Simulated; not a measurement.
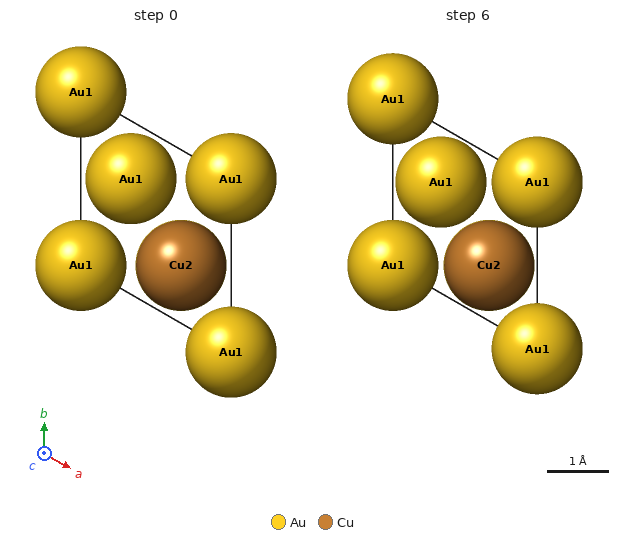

The structure of a crystal of CuAu (set up in R-3m) before (left) and after (right) a relaxation, at one scale.

A spheres-only model of the conventional cell (3 times the calculation's cell), seen along the c axis. Lengths and directions refer to the drawn axes.

The run lets cell and atoms move.

Computed with Kohn-Sham DFT of a periodic cell, LDA, built-in PAW.

The input:
```yaml
crystal:
  lattice:
    - [1.4430568479, 0.8331492596, 4.2561707609]
    - [-1.4430568479, 0.8331492596, 4.2561707609]
    - [0.0, -1.6662985192, 4.2561707609]
  atoms:
    - { symbol: Au, position: [0.0, 0.0, 0.0] }
    - { symbol: Cu, position: [0.5, 0.5, 0.5] }
hamiltonian:
  xc: lda
  pseudopotentials: { kind: paw }
kpoints:
  mp_grid: { grid: [11, 11, 11] }
scf:
  occupations: { method: fermi_dirac, width: 0.05 }
output:
  forces: true
  stress: true
  eigenvalues: true
relax:
  f_tol: 0.01
  max_steps: 40
  cell: { stress_tol: 0.05 }
```

Command:
```bash
dft run input.yaml --threads 2 --pin off --max-ram 5632MiB --backend cpu --events-out ev --progress --plain --runs-dir out
```

**What changed between the two?**

The energy falls by 59.1 meV per atom in 5 accepted moves (6 points after the start). All forces vanish by symmetry, so only the cell relaxes. The pressure goes from −12.79 to 0.00 GPa. The SCF was repeated once at an unchanged geometry on a basis and grid sized afresh for the cell, which shifted the energy by 0.5 meV per atom at most. The atoms keep their places relative to the cell (all moves are under 0.005 Å). The drawn cell changes as follows: a = b 2.886 → 2.772 Å (−4.0 %), c 12.769 → 12.669 Å (−0.8 %); the volume changes by −8.5 %. Near-neighbour distances that change, for instance: Cu2–Cu2 2.886 → 2.772 Å, Au1–Au1 2.886 → 2.772 Å, Au1–Cu2 2.703 → 2.649 Å. The space group stays R-3m (No. 166).

Timing: the LDA cell relaxation behind this (2 atoms in its input) took 23 s on 2 threads of Arm Neoverse V1, with a peak memory of 0.39 GiB. The host was shared, so the time is rough. The program was a development build.
